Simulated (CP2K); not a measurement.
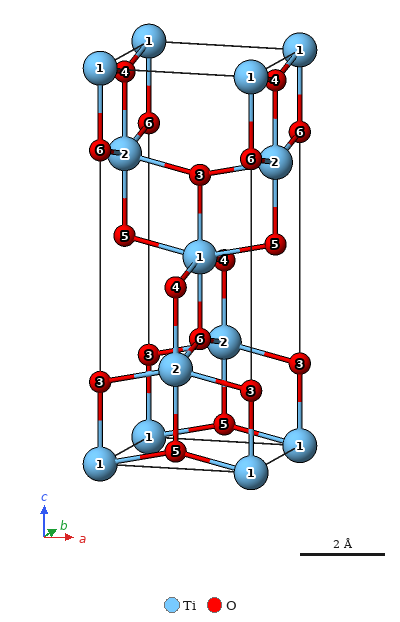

*The starting structure (ball-and-stick view of the cell 2 times as large as that of the calculation, set on its symmetry axes, seen slightly off an axis; atoms are numbered from 1 in the order of the input).*

**Run report: TiO$_{2}$, geometry relaxation (part 1 of 5)**

System: TiO$_{2}$ (I4₁/amd, 6 atoms in the cell).
Method: DFT, PBE, Gaussian and plane waves, basis SZV-MOLOPT-SR-GTH, GTH potentials (CP2K 2026.2).

The structure derives from an entry of the Crystallography Open Database. The geometry comes from this level: r2SCAN.

Log
```
CP2K| version string:                                       CP2K version 2026.2
 CP2K|            -lib tblite libvori libbqb
 CP2K| Input file name                                                   run.inp

 GLOBAL| Force Environment number                                              1
 GLOBAL| Cholesky decomposition library                                ScaLAPACK
 GLOBAL| Direct generalized diagonalization requested                          F
 GLOBAL| Matrix multiplication library                                 ScaLAPACK

 GENERATE|  Preliminary Number of Bonds generated:                             0
 GENERATE|  Achieved consistency in connectivity generation.

 *******************************************************************************
 *******************************************************************************
 **                                                                           **
 **     #####                         ##              ##                      **
 **    ##   ##            ##          ##              ##                      **
 **   ##     ##                       ##            ######                    **
 **   ##     ##  ##   ##  ##   #####  ##  ##   ####   ##    #####    #####    **
 **   ##     ##  ##   ##  ##  ##      ## ##   ##      ##   ##   ##  ##   ##   **
 **   ##  ## ##  ##   ##  ##  ##      ####     ###    ##   ######   ######    **
 **    ##  ###   ##   ##  ##  ##      ## ##      ##   ##   ##       ##        **
 **     #######   #####   ##   #####  ##  ##  ####    ##    #####   ##        **
 **           ##                                                    ##        **
 **                                                                           **
 **                                                ... make the atoms dance   **
 **                                                                           **
 **                      J. Chem. Phys. 152, 194103 (2020)                    **
 **                                                                           **
 *******************************************************************************

 TOTAL NUMBERS AND MAXIMUM NUMBERS

  Total number of            - Atomic kinds:                                   2
                             - Atoms:                                          6
                             - Shell sets:                                     6
                             - Shells:                                        16
                             - Primitive Cartesian functions:                 32
                             - Cartesian basis functions:                     38
                             - Spherical basis functions:                     36

  Maximum angular momentum of- Orbital basis functions:                        2
                             - Local part of the GTH pseudopotential:          2
                             - Non-local part of the GTH pseudopotential:      3

 SCF PARAMETERS         Density guess:                                    ATOMIC
                        --------------------------------------------------------
                        max_scf:                                              80
                        max_scf_history:                                       0
                        max_diis:                                              4
                        --------------------------------------------------------
                        eps_scf:                                        1.00E-06
                        eps_scf_history:                                0.00E+00
                        eps_diis:                                       1.00E-01
                        eps_eigval:                                     1.00E-05
                        --------------------------------------------------------
                        level_shift [a.u.]:                             0.000000
                        added MOs                                        12    0
                        --------------------------------------------------------
                        Mixing method:                            BROYDEN_MIXING
                                                charge density mixing in g-space
                        --------------------------------------------------------
                        Smear method:                                FERMI_DIRAC
                        Electronic temperature [K]:                        232.0
                        Electronic temperature [a.u.]:                  7.35E-04
                        Accuracy threshold:                             1.00E-10
                        --------------------------------------------------------
                        No outer SCF

 CELL_OPT| Pressure tolerance [bar]:                                       300.0
 CELL_OPT| Keep volume of cell:                                               NO
 CELL_OPT| Keep angles between the cell vectors:                              NO
 CELL_OPT| Keep cell symmetry:                                                NO
 CELL_OPT| Constraint:                                                      NONE

 BFGS| Use rational function optimization for step estimation:                NO
 BFGS| Use model Hessian for initial guess:                                   NO
 BFGS| Restart Hessian:                                                       NO
 BFGS| Trust radius:                                                       0.472

 -------------------------------------------------------------------------------
 ----                   SPACE GROUP SYMMETRY INFORMATION                    ----
 -------------------------------------------------------------------------------
 SPGR| SPACE GROUP NUMBER:                                                   141
 SPGR| INTERNATIONAL SYMBOL:                                            I4_1/amd
 SPGR| POINT GROUP SYMBOL:                                                 4/mmm
 SPGR| SCHOENFLIES SYMBOL:                                                D4h^19
 SPGR| NUMBER OF SYMMETRY OPERATIONS:                                         16
 SPGR| NUMBER OF UNIQUE ROTATIONS:                                            16
 SPGR| NUMBER OF REDUCED SYMMETRY OPERATIONS:                                 16
 SPGR| NUMBER OF PARTICLES AND SYMMETRIZED PARTICLES:                  6       6
 SPGR| NUMBER OF ATOMS AND SYMMETRIZED ATOMS:                          6       6
 SPGR| NUMBER OF SHELLS AND SYMMETRIZED SHELLS:                        0       0

 *******************************************************************************
 ***                     STARTING   CELL   OPTIMIZATION                      ***
 ***                                   BFGS                                  ***
 *******************************************************************************

 CELL| Volume [angstrom^3]:                                            68.386325
 CELL| Vector a [angstrom]:       5.486     0.000     0.000   |a| =     5.486027
 CELL| Vector b [angstrom]:       2.885     4.666     0.000   |b| =     5.486027
 CELL| Vector c [angstrom]:      -4.185    -2.333     2.671   |c| =     5.486027
 CELL| Angle (b,c), alpha [degree]:                                   139.720517
 CELL| Angle (a,c), beta  [degree]:                                   139.720517
 CELL| Angle (a,b), gamma [degree]:                                    58.277901
 CELL| Numerically orthorhombic:                                              NO
 CELL| Periodicity                                                           XYZ

 Extrapolation method: initial_guess

 Number of electrons:                                                         48
 Number of occupied orbitals:                                                 24
 Number of molecular orbitals:                                                36

 Number of orbital functions:                                                 36
 Number of independent orbital functions:                                     36

 SCF WAVEFUNCTION OPTIMIZATION

  ------------------------------------------------------------------------------
     1 NoMix/Diag. 0.30E+00    1.2     1.97137280      -181.0127006696 -1.81E+02
     2 Broy./Diag. 0.30E+00    1.9     0.29050943      -178.4111256592  2.60E+00
     3 Broy./Diag. 0.30E+00    1.9     0.06377620      -180.0041336038 -1.59E+00
     4 Broy./Diag. 0.30E+00    1.9     0.09455994      -180.4936680652 -4.90E-01
     5 Broy./Diag. 0.30E+00    1.9     0.07115225      -180.6829380639 -1.89E-01
     6 Broy./Diag. 0.30E+00    2.0     0.00322900      -180.7534717602 -7.05E-02
     7 Broy./Diag. 0.30E+00    2.0     0.00258938      -180.7433521296  1.01E-02
     8 Broy./Diag. 0.30E+00    2.0     0.00044863      -180.7433486048  3.52E-06
     9 Broy./Diag. 0.30E+00    2.0     0.00004230      -180.7433507232 -2.12E-06
    10 Broy./Diag. 0.30E+00    2.1     0.00002072      -180.7434555168 -1.05E-04
    11 Broy./Diag. 0.30E+00    1.9     0.00000093      -180.7435039539 -4.84E-05

  *** SCF run converged in    11 steps ***

  Electronic density on regular grids:        -47.9999999736        0.0000000264
  Core density on regular grids:               47.9999999986       -0.0000000014
  Total charge density on r-space grids:        0.0000000250
  Total charge density g-space grids:           0.0000000250

  Overlap energy of the core charge distribution:               0.00000000000011
  Self energy of the core charge distribution:               -379.90298629198736
  Core Hamiltonian energy:                                    103.55243547796813
  Hartree energy:                                             124.65794797242495
  Exchange-correlation energy:                                -29.05090111234541
  Electronic entropic energy:                                  -0.00000000000000
  Fermi energy:                                                 0.27160197300954

  Total energy:                                              -180.74350395393958
  Total energy (extrapolated to T->0):                       -180.74350395393958

 ENERGY| Total FORCE_EVAL ( QS ) energy [hartree]           -180.743528041570528

 FORCES| Atomic forces [hartree/bohr]
 FORCES|   Atom     x               y               z               |f|
 FORCES|      1  3.09083579E-07 -5.53396894E-07  1.34754140E-08   6.34005022E-07
 FORCES|      2 -3.09083667E-07  5.53396893E-07 -1.34753682E-08   6.34005063E-07
 FORCES|      3  4.78370294E-03  2.66270557E-03  4.31592750E-06   5.47483638E-03
 FORCES|      4  4.78019289E-03  2.66900183E-03  4.31446069E-06   5.47483639E-03
 FORCES|      5 -4.78370294E-03 -2.66270557E-03 -4.31592751E-06   5.47483638E-03
 FORCES|      6 -4.78019289E-03 -2.66900183E-03 -4.31446071E-06   5.47483639E-03
 FORCES| Sum    -1.29243838E-13  5.17138415E-14  1.62139013E-14
 FORCES| Total atomic force                                       1.40147000E-13

 STRESS| Analytical stress tensor [bar]
 STRESS|                        x                   y                   z
 STRESS|      x        7.97187494991E+04   1.71106245693E+04  -1.39696323288E+02
 STRESS|      y        1.71106245693E+04   5.85650391059E+04  -7.78758670140E+01
 STRESS|      z       -1.39696323288E+02  -7.78758670140E+01   4.89813079581E+04
 STRESS| 1/3 Trace                                             6.24216988544E+04
 STRESS| Determinant                                           2.14338902559E+14

 STRESS| Eigenvectors and eigenvalues of the analytical stress tensor [bar]
 STRESS|                        1                   2                   3
 STRESS| Eigenvalues   4.89806728627E+04   4.90261457707E+04   8.92582779298E+04
 STRESS|      x           0.003492172035     -0.486929119768      0.873434506449
 STRESS|      y           0.001890788381      0.873441486263      0.486925451166
 STRESS|      z           0.999992114796      0.000048947628     -0.003970887854

 SPGR STRESS| Symmetrized stress tensor [GPa]
 SPGR STRESS|                        x                   y                   z
 SPGR STRESS|      x        7.97134348900E+00   1.71201588324E+00   9.17223710610E-09
 SPGR STRESS|      y        1.71201588324E+00   5.85479349017E+00   5.26962053205E-17
 SPGR STRESS|      z        9.17223702793E-09   1.06236482738E-16   4.90037267719E+00
 SPGR STRESS| 1/3 Trace                                             6.24216988545E+00
 SPGR STRESS| Determinant                                           2.14340201497E+02

 SPGR STRESS| Eigenvectors and eigenvalues of the symmetrized stress tensor [GPa]
 SPGR STRESS|                        1                   2                   3
 SPGR STRESS| Eigenvalues   4.90037267617E+00   4.90037269669E+00   8.92576428350E+00
 SPGR STRESS|      x          -0.108701453819     -0.474641028028      0.873441405276
 SPGR STRESS|      y           0.194985914743      0.851399072998      0.486929267502
 SPGR STRESS|      z           0.974763810874     -0.223238690667      0.000000001990

 OPT| **************************************************************************
 OPT| Step number                                                              0
 OPT| Optimization method                                                   BFGS
 OPT| Total energy [hartree]                                     -180.7435280416
 OPT| Internal pressure [bar]                                   62421.6988545355
 OPT| Used time [s]                                                       24.616
 OPT| **************************************************************************
 OPT| Estimated peak process memory [MiB]                                    371

 --------------------------
 OPTIMIZATION STEP:      1
 --------------------------

 CELL| Volume [angstrom^3]:                                            68.742902
 CELL| Vector a [angstrom]:       5.492     0.000     0.000   |a| =     5.491562
 CELL| Vector b [angstrom]:       2.886     4.672     0.000   |b| =     5.491562
 CELL| Vector c [angstrom]:      -4.185    -2.333     2.679   |c| =     5.489955
 CELL| Angle (b,c), alpha [degree]:                                   139.661702
 CELL| Angle (a,c), beta  [degree]:                                   139.672166
 CELL| Angle (a,b), gamma [degree]:                                    58.293832
 CELL| Numerically orthorhombic:                                              NO
 CELL| Periodicity                                                           XYZ

 Extrapolation method: initial_guess

 Number of electrons:                                                         48
 Number of occupied orbitals:                                                 24
 Number of molecular orbitals:                                                36

 Number of orbital functions:                                                 36
 Number of independent orbital functions:                                     36

 SCF WAVEFUNCTION OPTIMIZATION

  ------------------------------------------------------------------------------
     1 Broy./Diag. 0.30E+00    1.3     1.97107582      -180.9955629239 -1.81E+02
     2 Broy./Diag. 0.30E+00    1.9     0.29236211      -178.4294478124  2.57E+00
     3 Broy./Diag. 0.30E+00    1.9     0.06208366      -180.0173549044 -1.59E+00
     4 Broy./Diag. 0.30E+00    1.9     0.09360497      -180.5033308264 -4.86E-01
     5 Broy./Diag. 0.30E+00    1.9     0.07077900      -180.6857741749 -1.82E-01
     6 Broy./Diag. 0.30E+00    1.9     0.00320529      -180.7534417437 -6.77E-02
     7 Broy./Diag. 0.30E+00    1.9     0.00253217      -180.7438445956  9.60E-03
     8 Broy./Diag. 0.30E+00    1.9     0.00044657      -180.7438472181 -2.62E-06
     9 Broy./Diag. 0.30E+00    2.0     0.00004225      -180.7438641380 -1.69E-05
    10 Broy./Diag. 0.30E+00    2.0     0.00002040      -180.7439636253 -9.95E-05
    11 Broy./Diag. 0.30E+00    2.1     0.00000098      -180.7440081645 -4.45E-05

  *** SCF run converged in    11 steps ***

  Electronic density on regular grids:        -47.9999999735        0.0000000265
  Core density on regular grids:               47.9999999986       -0.0000000014
  Total charge density on r-space grids:        0.0000000251
  Total charge density g-space grids:           0.0000000251

  Overlap energy of the core charge distribution:               0.00000000000010
  Self energy of the core charge distribution:               -379.90298629198736
  Core Hamiltonian energy:                                    103.50664501341241
  Hartree energy:                                             124.69172474670313
  Exchange-correlation energy:                                -29.03939163258713
  Electronic entropic energy:                                  -0.00000000000000
  Fermi energy:                                                 0.26531432395548

  Total energy:                                              -180.74400816445882
  Total energy (extrapolated to T->0):                       -180.74400816445882

 ENERGY| Total FORCE_EVAL ( QS ) energy [hartree]           -180.744032808108983

 FORCES| Atomic forces [hartree/bohr]
 FORCES|   Atom     x               y               z               |f|
 FORCES|      1 -6.03386592E-05 -1.68641858E-04  4.94223217E-07   1.79111905E-04
 FORCES|      2  6.03386593E-05  1.68641858E-04 -4.94223229E-07   1.79111905E-04
 FORCES|      3  3.41037128E-03  2.07959036E-03 -1.02419262E-04   3.99572496E-03
 FORCES|      4  3.55810768E-03  1.80618339E-03 -1.02687068E-04   3.99161288E-03
 FORCES|      5 -3.41037128E-03 -2.07959036E-03  1.02419262E-04   3.99572496E-03
 FORCES|      6 -3.55810768E-03 -1.80618339E-03  1.02687068E-04   3.99161288E-03
 FORCES| Sum     1.10677092E-13  1.65422363E-13 -1.44833147E-14
 FORCES| Total atomic force                                       1.99558872E-13
```

The PBE relaxation behind this (6 atoms in its input) took 9.4 min of wall time on 2 threads of Arm Neoverse N1. Command: `cp2k.psmp -i run.inp`. The host was shared, so the time is rough.
